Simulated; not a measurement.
## Geometry relaxation, with input and output: GaW12 (part 2 of 2)

GaW12 (slab, 13 atoms in the cell); DFT PBE, scalar-relativistic, plane waves, PAW, PAW set soft_1, no spin polarisation; cutoff 420 eV, 5×5×1 k-mesh, Gaussian smearing of 0.1 eV. The structure derives from an entry of the Crystallography Open Database. The input holds or restrains some coordinates.

### Output, continued
```
  k-point 0: bands = ["-69.8032", "-69.7798", "-69.7515", "-69.7515", "-69.7404", "-69.7404", "-69.7172", "-69.7059", "-69.6642", "-69.6041", "-69.5721", "-69.5523", "-34.4844", "-34.4844", "-34.4824", "-34.4465", "-34.4158", "-34.4010", "-34.4010", "-34.2557", "-34.2452", "-34.1772", "-34.1772", "-34.1067", "-34.0349", "-34.0349", "-33.9843", "-33.9684", "-33.8759", "-33.8759", "-33.7972", "-33.7750", "-33.7750", "-33.7339", "-33.7339", "-33.6641", "-33.6432", "-33.6432", "-33.5998", "-33.5942", "-33.5894", "-33.5892", "-33.5881", "-33.5807", "-33.5120", "-33.5120", "-33.4269", "-33.4269", "-10.3891", "-10.3891", "-10.3827", "-10.3040", "-10.2708", "-4.3820", "-2.8251", "-1.4156", "-1.2059", "-1.1716", "-0.9522", "-0.9274", "-0.9274", "-0.8433", "-0.3054", "-0.2523", "0.0573", "0.0573", "0.3450", "0.3450", "0.5528", "1.1417", "1.9905", "2.1096", "2.2203", "2.2203", "2.4620", "2.4620", "2.5327", "2.6228", "2.7530", "3.0537", "3.0537", "3.1596", "3.3840", "3.5254", "3.5649", "3.5784", "3.6207", "3.6207", "3.8375", "3.8375", "4.4169", "4.4169", "4.5148", "4.8633", "5.0108", "5.0108", "5.0566", "5.1511", "5.6729", "5.7458", "5.7458", "5.9612", "5.9612", "6.2491", "6.3368", "6.4364", "6.6774", "6.8061", "6.8061"]
  k-point 1: bands = ["-69.7982", "-69.7763", "-69.7561", "-69.7482", "-69.7449", "-69.7371", "-69.7205", "-69.7092", "-69.6633", "-69.6028", "-69.5712", "-69.5548", "-34.4663", "-34.4551", "-34.4434", "-34.4139", "-34.3964", "-34.3800", "-34.3709", "-34.2537", "-34.2142", "-34.1925", "-34.1284", "-34.1239", "-34.0550", "-34.0292", "-34.0126", "-33.9766", "-33.8600", "-33.8260", "-33.8108", "-33.7783", "-33.7691", "-33.7589", "-33.7461", "-33.7251", "-33.6586", "-33.6477", "-33.6389", "-33.6226", "-33.6184", "-33.5947", "-33.5906", "-33.5608", "-33.5410", "-33.4925", "-33.4814", "-33.4289", "-10.3893", "-10.3887", "-10.3825", "-10.3041", "-10.2705", "-4.1240", "-2.6912", "-1.4417", "-1.2122", "-0.9346", "-0.9198", "-0.7697", "-0.6746", "-0.6594", "-0.3043", "-0.0511", "0.1296", "0.2279", "0.3041", "0.5758", "0.7660", "1.2812", "1.7761", "1.8694", "1.9928", "2.0706", "2.2109", "2.2597", "2.3910", "2.8576", "2.9731", "3.0315", "3.1361", "3.2028", "3.2219", "3.3959", "3.5065", "3.6718", "3.7229", "3.8322", "3.8443", "3.8603", "3.8989", "4.0395", "4.3914", "4.5907", "4.8483", "4.9127", "5.1601", "5.2310", "5.4159", "5.5535", "5.6816", "5.7530", "5.9926", "6.0830", "6.1835", "6.3476", "6.6187", "6.6748", "6.7346"]
  k-point 2: bands = ["-69.7853", "-69.7689", "-69.7670", "-69.7554", "-69.7397", "-69.7291", "-69.7285", "-69.7179", "-69.6618", "-69.6008", "-69.5679", "-69.5607", "-34.4234", "-34.3976", "-34.3661", "-34.3601", "-34.3437", "-34.3417", "-34.3045", "-34.2922", "-34.2699", "-34.2063", "-34.0541", "-34.0463", "-34.0191", "-33.9954", "-33.9868", "-33.9756", "-33.9221", "-33.9060", "-33.8711", "-33.7981", "-33.7980", "-33.7518", "-33.7256", "-33.7247", "-33.7049", "-33.6822", "-33.6722", "-33.6685", "-33.6681", "-33.6246", "-33.6083", "-33.6019", "-33.5606", "-33.5303", "-33.4696", "-33.4339", "-10.3897", "-10.3881", "-10.3822", "-10.3043", "-10.2702", "-3.4632", "-2.5599", "-2.0941", "-1.0339", "-0.6610", "-0.3368", "-0.3170", "-0.2558", "-0.1834", "-0.1279", "0.1577", "0.1849", "0.4289", "0.5773", "0.6457", "1.2133", "1.2786", "1.3933", "1.5085", "1.6043", "1.7885", "2.2666", "2.3927", "2.4474", "2.7253", "2.7507", "2.7704", "2.9210", "3.1565", "3.1781", "3.2743", "3.5524", "3.7714", "3.8039", "3.8071", "3.9526", "3.9752", "4.0137", "4.0263", "4.1654", "4.2628", "4.4442", "4.6637", "4.8011", "4.8600", "4.9528", "5.0095", "5.2778", "5.4825", "5.5417", "5.6738", "5.7912", "6.0575", "6.1118", "6.3432", "6.3891"]
  k-point 5: bands = ["-69.7694", "-69.7561", "-69.7543", "-69.7541", "-69.7433", "-69.7424", "-69.7423", "-69.7312", "-69.6597", "-69.5963", "-69.5681", "-69.5659", "-34.3208", "-34.2834", "-34.2829", "-34.2797", "-34.2605", "-34.2499", "-34.2168", "-34.2055", "-34.1906", "-34.1055", "-34.0966", "-34.0335", "-34.0294", "-34.0102", "-34.0064", "-33.9969", "-33.9944", "-33.9331", "-33.9057", "-33.8955", "-33.8506", "-33.8441", "-33.8421", "-33.8317", "-33.7321", "-33.7107", "-33.6719", "-33.6571", "-33.6395", "-33.6351", "-33.6208", "-33.6039", "-33.5879", "-33.5792", "-33.5472", "-33.5220", "-10.3885", "-10.3885", "-10.3818", "-10.3047", "-10.2697", "-2.8361", "-1.9651", "-1.3185", "-1.2224", "-0.6962", "-0.0603", "0.1225", "0.3322", "0.4896", "0.5467", "0.7104", "0.8604", "0.9076", "0.9200", "1.1553", "1.2144", "1.3827", "1.5077", "1.5587", "1.5929", "1.7273", "1.8926", "2.1303", "2.1922", "2.2479", "2.3832", "2.4229", "2.6687", "2.7505", "2.8664", "2.8869", "3.4174", "3.4311", "3.6077", "3.6412", "3.6562", "3.8347", "3.8400", "3.9784", "4.1068", "4.2730", "4.3307", "4.4664", "4.5066", "4.6579", "4.6949", "4.7262", "4.8768", "4.9781", "5.3224", "5.3905", "5.4545", "5.4854", "5.5689", "5.6968", "5.9263"]
--- Relaxed structure (3 steps of the walk, 3 accepted, 0 SCFs on fresh bases) ---
  F+E_penalty+E_count = -128395.78297957 eV   max|allowed force component| = 1.013e-3 eV/Å
  atoms:
    - { symbol: W, position: [0.25, 0.25, 0.2057121862] }
    - { symbol: W, position: [0.25, 0.75, 0.2057121862] }
    - { symbol: W, position: [0.75, 0.25, 0.2057121862] }
    - { symbol: W, position: [0.75, 0.75, 0.2057121862] }
    - { symbol: W, position: [0.0, 0.0, 0.3071173008] }
    - { symbol: W, position: [0.0, 0.5, 0.3071173008] }
    - { symbol: W, position: [0.5, 0.0, 0.3071173008] }
    - { symbol: W, position: [0.5, 0.5, 0.3071173008] }
    - { symbol: W, position: [0.25, 0.25, 0.4085774646] }
    - { symbol: W, position: [0.25, 0.75, 0.4085774646] }
    - { symbol: W, position: [0.75, 0.25, 0.4085774646] }
    - { symbol: W, position: [0.75, 0.75, 0.4085774646] }
    - { symbol: Ga, position: [0.5, 0.5, 0.4973908986742407] }
```

### Trajectory as extended XYZ (Å, eV, eV/Å), 3 frames, from step=1 to step=3
```
13
Lattice="5.7094 0.0000 0.0000 0.0000 5.7094 0.0000 0.0000 0.0000 19.4446" Properties=species:S:1:pos:R:3:forces:R:3 step=1 energy=-128395.75403
W     1.4274    1.4274    4.0000   -0.0030  -0.0030   0.0434
W     1.4274    4.2821    4.0000   -0.0030   0.0030   0.0434
W     4.2821    1.4274    4.0000    0.0030  -0.0030   0.0434
W     4.2821    4.2821    4.0000    0.0030   0.0030   0.0434
W     0.0000    0.0000    5.9718    0.0000   0.0000  -0.2823
W     0.0000    2.8547    5.9718    0.0000   0.0000  -0.3169
W     2.8547    0.0000    5.9718    0.0000   0.0000  -0.3169
W     2.8547    2.8547    5.9718    0.0000   0.0000  -0.3986
W     1.4274    1.4274    7.9446   -0.6848  -0.6848   0.1201
W     1.4274    4.2821    7.9446   -0.6848   0.6848   0.1201
W     4.2821    1.4274    7.9446    0.6848  -0.6848   0.1201
W     4.2821    4.2821    7.9446    0.6848   0.6848   0.1201
Ga    2.8547    2.8547    9.5803    0.0000   0.0000   0.6610
13
Lattice="5.7094 0.0000 0.0000 0.0000 5.7094 0.0000 0.0000 0.0000 19.4446" Properties=species:S:1:pos:R:3:forces:R:3 step=2 energy=-128395.78285
W     1.4274    1.4274    4.0000    0.0106   0.0106   0.0413
W     1.4274    4.2821    4.0000    0.0106  -0.0106   0.0413
W     4.2821    1.4274    4.0000   -0.0106   0.0106   0.0413
W     4.2821    4.2821    4.0000   -0.0106  -0.0106   0.0413
W     0.0000    0.0000    5.9718    0.0000   0.0000  -0.1470
W     0.0000    2.8547    5.9718    0.0000   0.0000  -0.3626
W     2.8547    0.0000    5.9718    0.0000   0.0000  -0.3626
W     2.8547    2.8547    5.9718    0.0000   0.0000  -0.3892
W     1.4274    1.4274    7.9446   -0.4949  -0.4949   0.2820
W     1.4274    4.2821    7.9446   -0.4949   0.4949   0.2820
W     4.2821    1.4274    7.9446    0.4949  -0.4949   0.2820
W     4.2821    4.2821    7.9446    0.4949   0.4949   0.2820
Ga    2.8547    2.8547    9.6772    0.0000   0.0000  -0.0353
13
Lattice="5.7094 0.0000 0.0000 0.0000 5.7094 0.0000 0.0000 0.0000 19.4446" Properties=species:S:1:pos:R:3:forces:R:3 step=3 energy=-128395.78298
W     1.4274    1.4274    4.0000    0.0093   0.0093   0.0411
W     1.4274    4.2821    4.0000    0.0093  -0.0093   0.0411
W     4.2821    1.4274    4.0000   -0.0093   0.0093   0.0411
W     4.2821    4.2821    4.0000   -0.0093  -0.0093   0.0411
W     0.0000    0.0000    5.9718    0.0000   0.0000  -0.1544
W     0.0000    2.8547    5.9718    0.0000   0.0000  -0.3585
W     2.8547    0.0000    5.9718    0.0000   0.0000  -0.3585
W     2.8547    2.8547    5.9718    0.0000   0.0000  -0.3880
W     1.4274    1.4274    7.9446   -0.5052  -0.5052   0.2741
W     1.4274    4.2821    7.9446   -0.5052   0.5052   0.2741
W     4.2821    1.4274    7.9446    0.5052  -0.5052   0.2741
W     4.2821    4.2821    7.9446    0.5052   0.5052   0.2741
Ga    2.8547    2.8547    9.6716    0.0000   0.0000  -0.0010
```

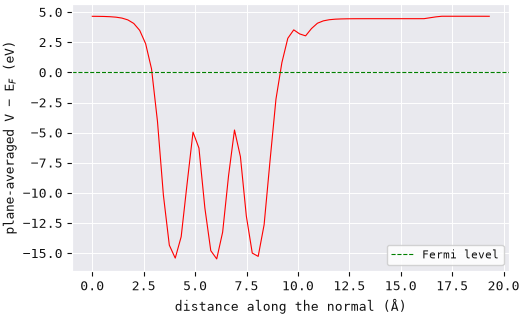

**Figure 1.** Plane average of the electrostatic potential energy of an electron across the cell, from the Fermi level. The vacuum level lies 4.46 eV above the Fermi level on the upper side and 4.66 eV on the lower.

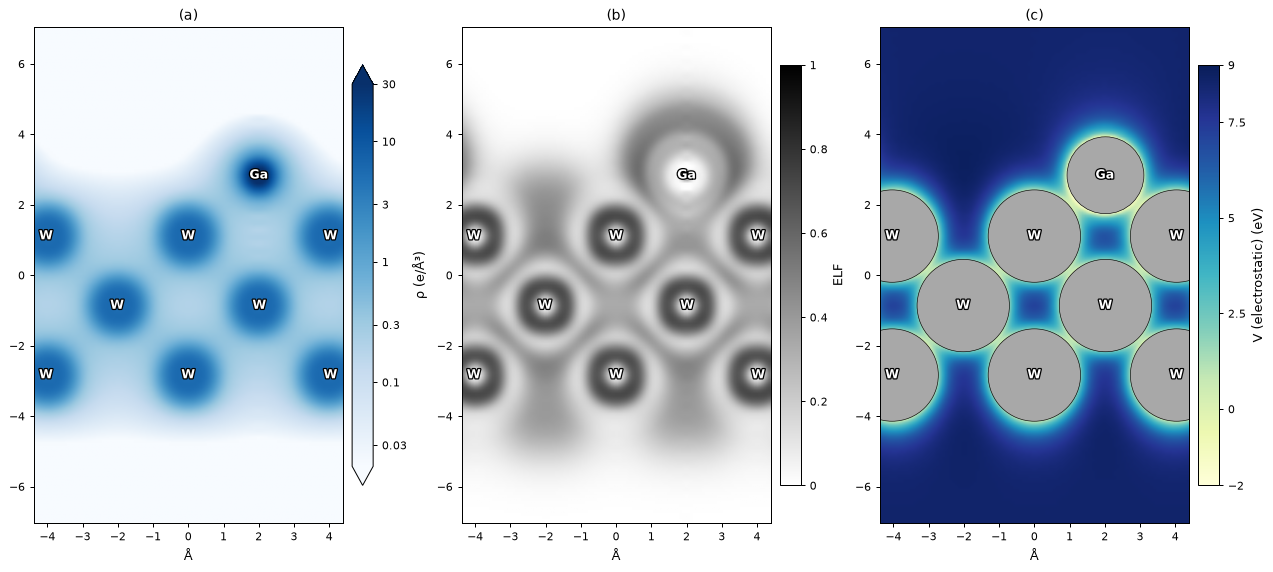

**Figure 2.** (a) valence charge density (pseudo); (b) ELF; (c) electrostatic potential (local pseudopotential plus Hartree) felt by an electron on the (11̄0) plane of the calculation cell, a cut from vacuum to vacuum. Grey discs, where drawn, cover atomic cores. Atoms in the plane: W and Ga. Ga–W (2.66 Å): the density is about 0.36 e/Å³ at the midpoint; the ELF is about 0.35 at the midpoint; no shared electron pair. W–W (2.82 Å): ρ is about 0.38 e/Å³ halfway; the ELF is about 0.40 at the midpoint; no shared electron pair. The density dies away to nearly zero in the vacuum. The strong features right at W lie inside the PAW spheres (semicore, d or f shells) and say nothing about bonding. The plotted fields are those of the smooth pseudo-waves, so they aren't physical inside the PAW spheres.

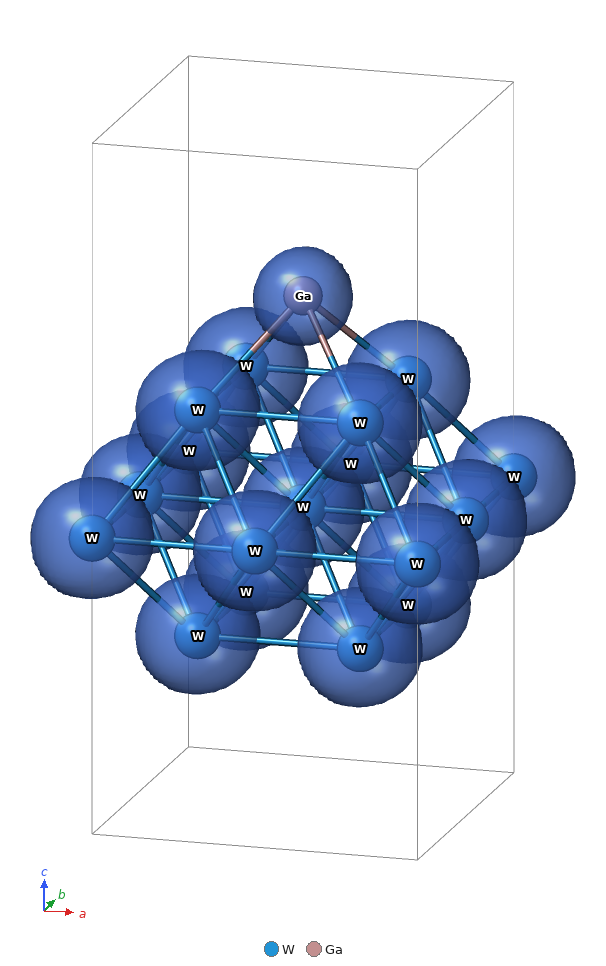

**Figure 3.** Isosurface of the valence charge density (pseudo) at 0.6 e/Å³ (blue), seen slightly off an axis. Sticks mark near contacts. At this value the density breaks into separate islands; it holds about 70 % of the electrons treated as valence (semicore included). It is pinched off along the Ga–W (2.66 Å) and W–W (2.82 Å) contacts. On the grid the lowest density along these lines, outside the cores, is 0.35 e/Å³ (Ga–W, 2.66 Å) and 0.37 e/Å³ (W–W, 2.82 Å).

The run was set up as follows.

### Input
```yaml
crystal:
  lattice:
    - [5.7094426449, 0.0, 0.0]
    - [0.0, 5.7094426449, 0.0]
    - [0.0, 0.0, 19.4446428923]
  atoms:
    - { symbol: W, position: [0.25, 0.25, 0.2057121862] }
    - { symbol: W, position: [0.25, 0.75, 0.2057121862] }
    - { symbol: W, position: [0.75, 0.25, 0.2057121862] }
    - { symbol: W, position: [0.75, 0.75, 0.2057121862] }
    - { symbol: W, position: [0.0, 0.0, 0.3071173008] }
    - { symbol: W, position: [0.0, 0.5, 0.3071173008] }
    - { symbol: W, position: [0.5, 0.0, 0.3071173008] }
    - { symbol: W, position: [0.5, 0.5, 0.3071173008] }
    - { symbol: W, position: [0.25, 0.25, 0.4085774646] }
    - { symbol: W, position: [0.25, 0.75, 0.4085774646] }
    - { symbol: W, position: [0.75, 0.25, 0.4085774646] }
    - { symbol: W, position: [0.75, 0.75, 0.4085774646] }
    - { symbol: Ga, position: [0.5, 0.5, 0.4926969195] }
basis:
  ecutwfc: 420
kpoints:
  mp_grid: { grid: [5, 5, 1] }
hamiltonian:
  xc: pbe
  pseudopotentials: { kind: paw, paw: { folder: soft_1 } }
scf:
  occupations: { method: gaussian, width: 0.1 }
output:
  forces: true
  eigenvalues: true
  write_density: true
  write_potential: true
  elf: true
  volumetric_format: npy
relax:
  adjacent_minimum: "off"
  f_tol: 0.025
  max_steps: 16
  constraints:
    - { sites: [0, 1, 2, 3, 4, 5, 6, 7, 8, 9, 10, 11] }
    - { sites: [12], fix: xy }
efield:
  axis: 3
  dipole_correction: true
  ramp_width: 0.04
```

Command:
```bash
dft run input.yaml --threads 4 --pin off --max-ram 12288MiB --backend cpu --events-out ev --progress --plain --runs-dir out
```

### Results in brief

```csv
quantity,value
outcome,converged under the restraints of the input
electrons treated,181
free energy,−128395.7830 eV
"work function, top face",4.46 eV
"work function, bottom face",4.66 eV
Fermi energy,3.958 eV
gap on the k-point mesh,none (metallic)
final volume,633.85 Å³
work function (upper face),4.46 eV
"largest force (length of the vector) at the end, held atoms and coordinates included",0.765 eV/Å
hardware,"4 threads of Arm Neoverse N1, 98 GiB of memory available, shared host"
wall time,71 s (CPU time 4.6 min)
peak memory,1.6 GiB
```

### Remarks

The program warns: the exchange-correlation potential is rough where the density is thin. Spin–orbit coupling is left out, which matters for W.
